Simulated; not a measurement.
Geometry relaxation of Ta$_{4}$C$_{5}$ (part 3 of 3)

Continued. System: Ta$_{4}$C$_{5}$ (slab, 9 atoms in the cell). Method: DFT PBEsol, scalar-relativistic, plane waves, PAW, no spin polarisation; cutoff 420 eV, 9×9×1 k-mesh, Gaussian smearing of 0.1 eV. The structure derives from an entry of the Crystallography Open Database. The input holds or restrains some coordinates. It belongs to a series of runs on one base structure; here: C put at a bridge C-Ta site.

Geometry of the input (Å; fractional positions):
```
3.1393  0.0000  0.0000
0.0000  3.1393  0.0000
0.0000  0.0000  25.6595
Ta 0.5000  0.5000  0.3313
C  0.0000  0.0000  0.3313
Ta 0.0000  0.0000  0.4178
C  0.5000  0.5000  0.4178
Ta 0.5000  0.5000  0.5017
C  0.0000  0.0000  0.5050
Ta 0.0000  0.0000  0.5850
C  0.5000  0.5000  0.5920
C  0.2500  0.7500  0.6707
```

Output, continued
```
  k-point 2: bands = ["-64.8529", "-64.5383", "-64.5096", "-64.4119", "-31.4902", "-31.3582", "-31.3472", "-31.2729", "-31.2433", "-31.0733", "-31.0324", "-30.9980", "-30.9364", "-30.8532", "-30.8113", "-30.7822", "-12.0150", "-9.2141", "-8.0043", "-7.5259", "-4.4761", "-2.5653", "-1.7030", "-1.4337", "-0.9817", "-0.6588", "-0.3466", "0.0758", "0.1824", "0.2822", "0.5159", "1.0170", "1.0485", "2.9992", "3.2812", "3.4443", "3.4509", "3.9615", "4.3570", "4.7844", "4.8118", "5.8491", "6.4050", "6.8345", "7.2537"]
  k-point 24: bands = ["-64.8278", "-64.5044", "-64.4924", "-64.3885", "-31.6251", "-31.6224", "-31.4052", "-31.3994", "-31.1949", "-31.1650", "-31.1538", "-31.1483", "-31.0932", "-31.0646", "-31.0547", "-31.0303", "-11.7628", "-8.2402", "-7.9243", "-7.2266", "-3.4108", "-2.0510", "-1.7984", "-0.9683", "-0.8692", "-0.6508", "-0.5174", "-0.3437", "-0.2913", "0.2713", "0.5779", "1.5392", "1.9489", "2.1085", "2.2612", "3.0509", "3.1570", "5.2253", "5.2344", "6.5578", "6.6859", "7.4996", "7.5582", "7.9573", "8.1703"]
--- Relaxed structure (13 steps of the walk, 13 accepted, 0 SCFs on fresh bases) ---
  F+E_penalty+E_count = -40459.93354454 eV   max|allowed force component| = 1.355e-2 eV/Å
  atoms:
    - { symbol: Ta, position: [0.5, 0.5, 0.33126174250000007] }
    - { symbol: C, position: [0.0, 0.0, 0.33126174250000007] }
    - { symbol: Ta, position: [0.0, 0.0, 0.4177726010000001] }
    - { symbol: C, position: [0.5, 0.5, 0.4177726010000001] }
    - { symbol: Ta, position: [0.4999711070501175, 0.5000288929498825, 0.5036084313065002] }
    - { symbol: C, position: [-3.4374081111392757e-6, 3.4374081111392757e-6, 0.5071533579735749] }
    - { symbol: Ta, position: [0.00011795781578917823, -0.00011795781578917823, 0.5994337827558126] }
    - { symbol: C, position: [0.5001103563541291, 0.49988964364587085, 0.5842683248885935] }
    - { symbol: C, position: [0.500012405371584, 0.499987594628416, 0.6385057139132] }
```

Trajectory as extended XYZ (Å, eV, eV/Å), 10 of the 13 frames kept, from step=1 to step=13
```
9
Lattice="3.1393 0.0000 0.0000 0.0000 3.1393 0.0000 0.0000 0.0000 25.6595" Properties=species:S:1:pos:R:3:forces:R:3 step=1 energy=-40456.54875
Ta    1.5697    1.5697    8.5000    0.0709  -0.0709   2.7312
C     0.0000    0.0000    8.5000   -0.0783   0.0783  -1.4508
Ta    0.0000    0.0000   10.7198    0.0809  -0.0809   0.1189
C     1.5697    1.5697   10.7198    0.0443  -0.0443  -1.6163
Ta    1.5697    1.5697   12.8726   -0.2388   0.2388   0.4036
C     0.0000    0.0000   12.9576    0.0716  -0.0716  -1.1990
Ta    0.0000    0.0000   15.0115    0.0671  -0.0671   3.5687
C     1.5697    1.5697   15.1892   -0.2925   0.2925   0.0769
C     0.7848    2.3545   17.2092    0.2748  -0.2748  -2.6336
9
Lattice="3.1393 0.0000 0.0000 0.0000 3.1393 0.0000 0.0000 0.0000 25.6595" Properties=species:S:1:pos:R:3:forces:R:3 step=2 energy=-40457.43345
Ta    1.5697    1.5697    8.5000    0.0406  -0.0406   2.7624
C     0.0000    0.0000    8.5000   -0.0634   0.0634  -1.3885
Ta    0.0000    0.0000   10.7198    0.0736  -0.0736  -0.0808
C     1.5697    1.5697   10.7198    0.0385  -0.0385  -1.3022
Ta    1.5573    1.5820   12.8929   -0.1882   0.1882   0.8763
C    -0.0058    0.0058   12.9791   -0.0323   0.0323  -0.7879
Ta   -0.0126    0.0126   15.1278   -0.0789   0.0789   2.0692
C     1.5557    1.5836   15.2003   -0.4558   0.4558   0.3954
C     0.8185    2.3208   17.0202    0.6664  -0.6664  -2.5432
9
Lattice="3.1393 0.0000 0.0000 0.0000 3.1393 0.0000 0.0000 0.0000 25.6595" Properties=species:S:1:pos:R:3:forces:R:3 step=4 energy=-40458.98830
Ta    1.5697    1.5697    8.5000   -0.0231   0.0231   2.5719
C     0.0000    0.0000    8.5000   -0.0004   0.0004  -1.2569
Ta    0.0000    0.0000   10.7198   -0.0489   0.0489  -0.1343
C     1.5697    1.5697   10.7198    0.0234  -0.0234  -0.7005
Ta    1.5324    1.6069   12.9834   -0.1301   0.1301   0.9597
C    -0.0229    0.0229   12.9702   -0.1611   0.1611   0.1175
Ta   -0.0591    0.0591   15.2417   -0.5430   0.5430  -0.2246
C     1.4924    1.6469   15.2724   -0.5966   0.5966   1.1026
C     0.9669    2.1724   16.6917    1.4802  -1.4802  -2.4354
9
Lattice="3.1393 0.0000 0.0000 0.0000 3.1393 0.0000 0.0000 0.0000 25.6595" Properties=species:S:1:pos:R:3:forces:R:3 step=5 energy=-40459.46695
Ta    1.5697    1.5697    8.5000   -0.0483   0.0483   2.4912
C     0.0000    0.0000    8.5000    0.0210  -0.0210  -1.2317
Ta    0.0000    0.0000   10.7198   -0.1114   0.1114   0.0061
C     1.5697    1.5697   10.7198    0.0051  -0.0051  -0.4375
Ta    1.5207    1.6186   13.0365   -0.0623   0.0623   0.7287
C    -0.0337    0.0337   12.9778   -0.1958   0.1958   0.2778
Ta   -0.0855    0.0855   15.2435   -0.5651   0.5651  -0.9323
C     1.4607    1.6786   15.3130    0.7838  -0.7838  -1.9227
C     1.0526    2.0867   16.5388    0.1744  -0.1744   1.0244
9
Lattice="3.1393 0.0000 0.0000 0.0000 3.1393 0.0000 0.0000 0.0000 25.6595" Properties=species:S:1:pos:R:3:forces:R:3 step=6 energy=-40459.64898
Ta    1.5697    1.5697    8.5000   -0.0707   0.0707   2.4992
C     0.0000    0.0000    8.5000    0.0341  -0.0341  -1.2968
Ta    0.0000    0.0000   10.7198   -0.1923   0.1923  -0.0985
C     1.5697    1.5697   10.7198   -0.0467   0.0467  -0.7198
Ta    1.4876    1.6517   13.0358    0.1859  -0.1859  -0.8732
C    -0.0733    0.0733   12.9623    0.0790  -0.0790  -0.1786
Ta   -0.0591    0.0591   15.1309    0.0726  -0.0726   0.5055
C     1.5225    1.6168   15.1391   -0.5517   0.5517   0.4342
C     1.1230    2.0164   16.4179    0.4895  -0.4895  -0.2727
9
Lattice="3.1393 0.0000 0.0000 0.0000 3.1393 0.0000 0.0000 0.0000 25.6595" Properties=species:S:1:pos:R:3:forces:R:3 step=8 energy=-40459.84075
Ta    1.5697    1.5697    8.5000   -0.0197   0.0197   2.7639
C     0.0000    0.0000    8.5000    0.0121  -0.0121  -1.4265
Ta    0.0000    0.0000   10.7198   -0.0468   0.0468  -0.2872
C     1.5697    1.5697   10.7198   -0.0244   0.0244  -1.3830
Ta    1.5406    1.5987   12.9258    0.0554  -0.0554   0.0683
C    -0.0256    0.0256   12.9745    0.0660  -0.0660   0.0360
Ta    0.0091   -0.0091   15.2231   -0.3239   0.3239   0.4550
C     1.5650    1.5743   15.0058    0.0919  -0.0919   0.1773
C     1.3841    1.7552   16.3833    0.1894  -0.1894  -0.4040
9
Lattice="3.1393 0.0000 0.0000 0.0000 3.1393 0.0000 0.0000 0.0000 25.6595" Properties=species:S:1:pos:R:3:forces:R:3 step=9 energy=-40459.90186
Ta    1.5697    1.5697    8.5000   -0.0071   0.0071   2.8519
C     0.0000    0.0000    8.5000    0.0057  -0.0057  -1.4257
Ta    0.0000    0.0000   10.7198   -0.0354   0.0354  -0.1146
C     1.5697    1.5697   10.7198   -0.0099   0.0099  -1.7106
Ta    1.5589    1.5804   12.8924    0.0543  -0.0543   0.0646
C    -0.0073    0.0073   13.0167   -0.0249   0.0249  -0.3530
Ta   -0.0091    0.0091   15.3289    0.0052  -0.0052   0.1937
C     1.5639    1.5754   14.9385   -0.0687   0.0687   1.2208
C     1.5209    1.6184   16.3527    0.0815  -0.0815  -0.7268
9
Lattice="3.1393 0.0000 0.0000 0.0000 3.1393 0.0000 0.0000 0.0000 25.6595" Properties=species:S:1:pos:R:3:forces:R:3 step=10 energy=-40459.93129
Ta    1.5697    1.5697    8.5000   -0.0011   0.0011   2.8684
C     0.0000    0.0000    8.5000    0.0007  -0.0007  -1.4183
Ta    0.0000    0.0000   10.7198   -0.0033   0.0033  -0.0619
C     1.5697    1.5697   10.7198   -0.0004   0.0004  -1.4541
Ta    1.5687    1.5706   12.9230    0.0037  -0.0037  -0.1657
C    -0.0007    0.0007   13.0119   -0.0022   0.0022  -0.0322
Ta   -0.0011    0.0011   15.3652    0.0047  -0.0047   0.0315
C     1.5694    1.5699   14.9794   -0.0108   0.0108   0.0857
C     1.5632    1.5761   16.3673    0.0080  -0.0080   0.1477
9
Lattice="3.1393 0.0000 0.0000 0.0000 3.1393 0.0000 0.0000 0.0000 25.6595" Properties=species:S:1:pos:R:3:forces:R:3 step=12 energy=-40459.93354
Ta    1.5697    1.5697    8.5000    0.0000   0.0000   2.8803
C     0.0000    0.0000    8.5000    0.0000   0.0000  -1.4194
Ta    0.0000    0.0000   10.7198    0.0000   0.0000  -0.0363
C     1.5697    1.5697   10.7198   -0.0002   0.0002  -1.4370
Ta    1.5696    1.5697   12.9223    0.0016  -0.0016  -0.0048
C     0.0000    0.0000   13.0133   -0.0002   0.0002  -0.0018
Ta    0.0004   -0.0004   15.3812   -0.0011   0.0011  -0.0017
C     1.5700    1.5693   14.9920   -0.0005   0.0005   0.0070
C     1.5697    1.5696   16.3837    0.0003  -0.0003   0.0135
9
Lattice="3.1393 0.0000 0.0000 0.0000 3.1393 0.0000 0.0000 0.0000 25.6595" Properties=species:S:1:pos:R:3:forces:R:3 step=13 energy=-40459.93354
Ta    1.5697    1.5697    8.5000    0.0000   0.0000   2.8803
C     0.0000    0.0000    8.5000    0.0000   0.0000  -1.4194
Ta    0.0000    0.0000   10.7198    0.0000   0.0000  -0.0366
C     1.5697    1.5697   10.7198   -0.0002   0.0002  -1.4372
Ta    1.5696    1.5697   12.9223    0.0016  -0.0016  -0.0047
C     0.0000    0.0000   13.0133   -0.0002   0.0002  -0.0018
Ta    0.0004   -0.0004   15.3812   -0.0012   0.0012  -0.0016
C     1.5700    1.5693   14.9920   -0.0005   0.0005   0.0073
C     1.5697    1.5696   16.3837    0.0003  -0.0003   0.0135
```

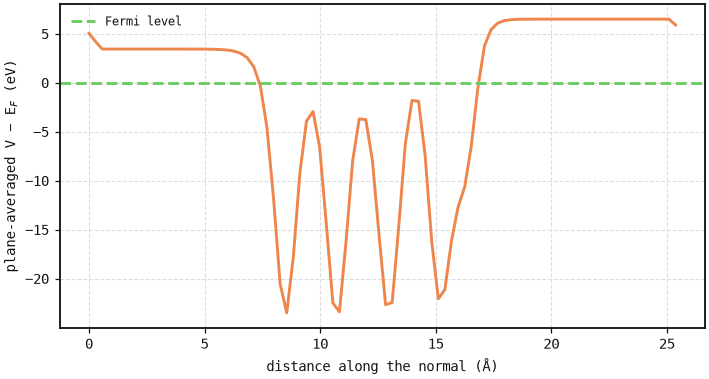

**Figure 1.** Plane average of the electrostatic potential energy of an electron across the cell, from the Fermi level. The vacuum level lies 6.50 eV above the Fermi level on the upper side and 3.45 eV on the lower.

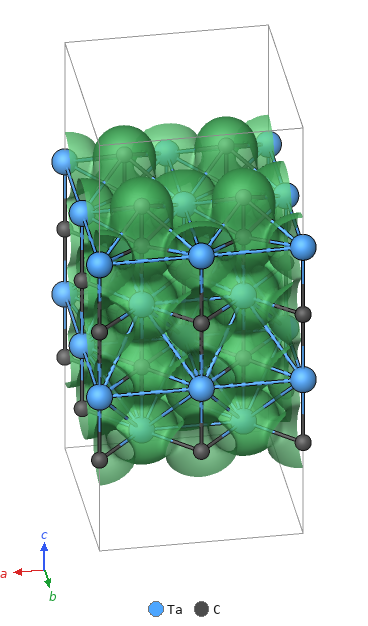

**Figure 2.** Isosurface of the valence electron density at 0.4 e/Å³ (green), seen at an oblique angle. Sticks mark near contacts. At this value the density is joined into sheets; it holds about 80 % of the electrons treated as valence (semicore included). It is pinched off along the Ta–Ta (3.13 Å) contacts. On the grid the lowest density along these lines, outside the cores, is 2 e/Å³ (C–C, 1.39 Å), 0.76 e/Å³ (Ta–C, 2.07 Å), 0.25 e/Å³ (Ta–Ta, 3.13 Å) and 0.57 e/Å³ (Ta–C, 2.20 Å). In a PAW calculation such maps are meaningful between the atoms, not at the nuclei.

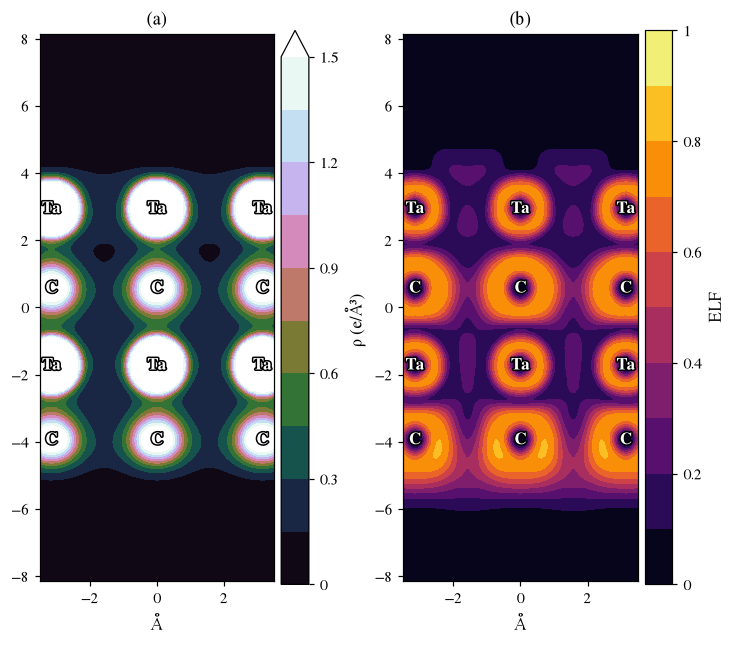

**Figure 3.** (a) valence charge density (pseudo); (b) electron localisation function on the (100) plane of the calculation cell, a cut from vacuum to vacuum. Ta–Ta (3.14 Å): ρ is about 0.25 e/Å³ halfway; the ELF is about 0.25 at the midpoint (no shared electron pair). Ta–C (2.22 Å): ρ is about 0.58 e/Å³ halfway; the ELF is about 0.25 at the midpoint (no shared pair; the contact is polar). Ta–C (2.37 Å): the density is about 0.45 e/Å³ at the midpoint; the ELF is about 0.30 at the midpoint (a polar contact without a shared pair, in a metal). The density dies away to nearly zero in the vacuum. The strong features right at Ta lie inside the PAW spheres (semicore, d or f shells) and say nothing about bonding.

Timing: the PBEsol relaxation behind this (9 atoms in its input) took 10 min of wall time on one thread of AMD EPYC 7R43 (Zen 3), with a peak memory of 0.59 GiB. Launch command: `dft run input.yaml --threads 1 --pin off --max-ram 2560MiB --backend cpu --events-out ev --progress --plain --runs-dir out`. The host was shared with other jobs. The program was a development build.
